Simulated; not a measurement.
# Calculations on ZrS2

Part 1: Relaxation

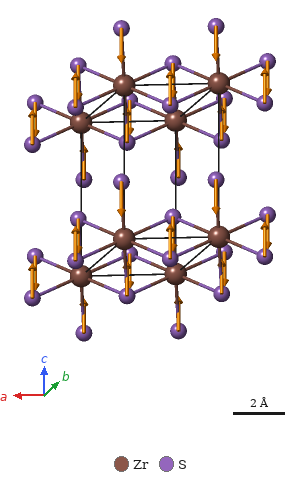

This is a relaxation of crystalline ZrS₂ (set up in P-3m1). The starting structure is drawn; orange arrows show the displacements (the part carried along by the change of the cell is left out), magnified 100 times.

Style: ball-and-stick. Shown: the cell of the calculation, from a free direction.

Case: biaxial strain in the a-b plane of +1.0 %; c and atoms relaxed.

Method: DFT PBE, scalar-relativistic, plane waves, PAW. Set-up: plane-wave cutoff 420 eV; k-point mesh 12 × 12 × 4; occupations gaussian; smearing width 0.02 eV; no spin polarisation; cell relaxed at fixed a, b, gamma; force threshold 0.008 eV/Å; at most 40 steps.

Which element moves most?

Sulfur: up to 0.015 Å, against 0.000 Å for zirconium.

What did the optimiser do to the structure, and how much energy did it gain?

The largest moves relative to the cell, 0.015 Å, are those of S atoms. Zr stays in place. Cell: a = b unchanged at 3.722 Å, c 6.717 → 6.748 Å (+0.5 %). Volume +0.5 %. Near-neighbour distances that change, for instance: S–Zr 2.587 → 2.582 Å. The space group stays P-3m1 (No. 164). The energy falls by 0.8 meV per cell of the calculation in 4 accepted moves (6 points after the start). The largest force component goes from 0.092 to 0.00077 eV/Å. The pressure goes from −1.23 to −0.84 GPa. The line search rejected the trial step at point 1 of the run, counted from 0. At 1 point the geometry stayed and the basis and grid were re-selected for the new cell (energy shift of less than 0.05 meV per cell of the calculation at most each time). Cost: 25 s on 1 thread of Intel(R) Xeon(R) Platinum 8488C (Sapphire Rapids), with other jobs on the host, peak memory 0.47 GiB.

Part 2: Relaxation

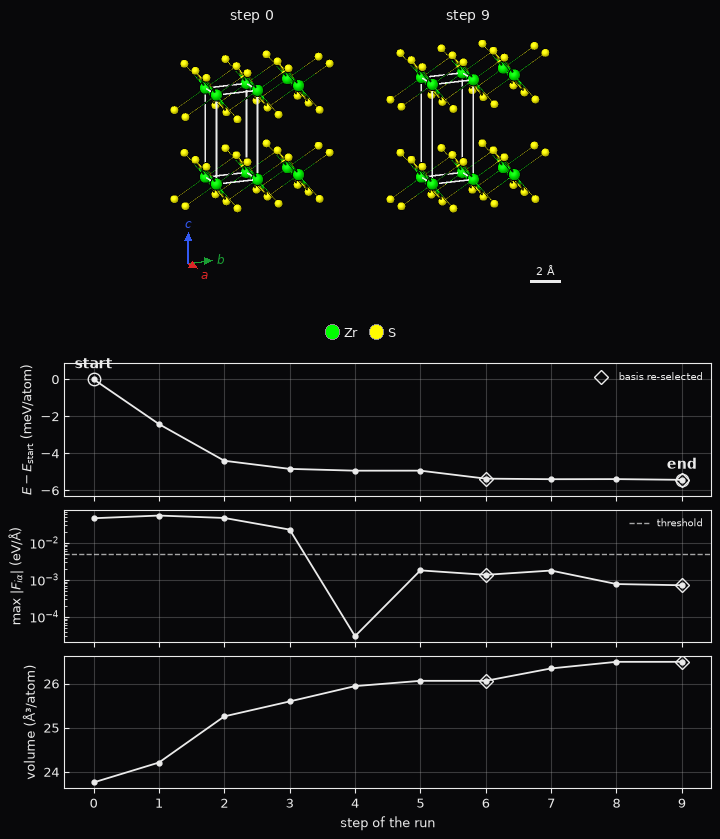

First and last geometry of a relaxation of solid ZrS$_{2}$ (set up in P-3m1), with the history of the run. The picture is a ball-and-stick view of the cell of the calculation, repeated 1 × 2 × 1 with one cell outlined, seen slightly off an axis.

Theory: DFT PBE, scalar-relativistic, plane waves, PAW. Set-up: plane-wave cutoff 420 eV; k-point mesh 12 × 12 × 6; occupations gaussian; smearing width 0.02 eV; no spin polarisation; cell and atoms relaxed; force threshold 0.005 eV/Å; at most 80 steps.

> What do the curves and the structures tell?

It converged. The largest moves relative to the cell, 0.16 Å, are those of S atoms. Zr stays in place. The drawn cell changes as follows: a = b 3.691 → 3.685 Å (−0.2 %), c 6.041 → 6.758 Å (+11.9 %); the volume changes by +11.5 %. The space group stays P-3m1 (No. 164). Over 7 accepted moves (9 points after the start) the energy falls by 5.4 meV per atom. Largest force component: 0.046 eV/Å at the start, 0.00071 eV/Å at the end. The pressure goes from 0.47 to 0.00 GPa. The SCF was repeated twice at an unchanged geometry on a basis and grid sized afresh for the cell, which shifted the energy by 0.4 meV per atom at most.

Part 3: A change

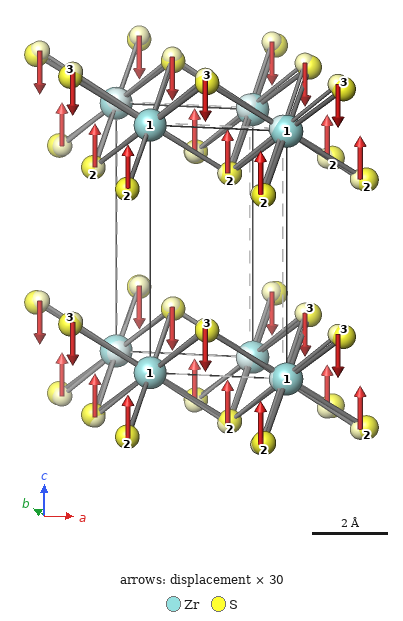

Crystalline ZrS$_{2}$ (set up in P-3m1), drawn pale, and a changed version of it, drawn solid. The red arrows show how the atoms are displaced (without the part that the change of the cell carries along), magnified 30 times. A ball-and-stick model of the cell of the calculation, seen slightly off an axis.

The calculation used DFT PBE, scalar-relativistic, plane waves, PAW. Settings: plane-wave cutoff 420 eV; k-point mesh 12 × 12 × 4; occupations gaussian; smearing width 0.02 eV; no spin polarisation.

### What was done to the structure, and with what result?

Biaxial strain in the a–b plane, +3.0 %, is applied. The c axis and the atoms are relaxed. It costs 18.5 meV per atom. Pressure: 0.0 GPa before, −2.4 GPa after. The principal stresses (compression positive) are 0.0 GPa along c and −3.5 GPa across it. The volume changes by +5.1 %, with a = b 3.685 → 3.796 Å (+3.0 %), c 6.758 → 6.694 Å (−0.9 %). The largest moves relative to the cell, 0.040 Å, are those of S2 and S3. S2 goes along +c. Zr stays in place. Some distances before and after: S–Zr 2.574 → 2.598 Å. The space group stays P-3m1 (No. 164).
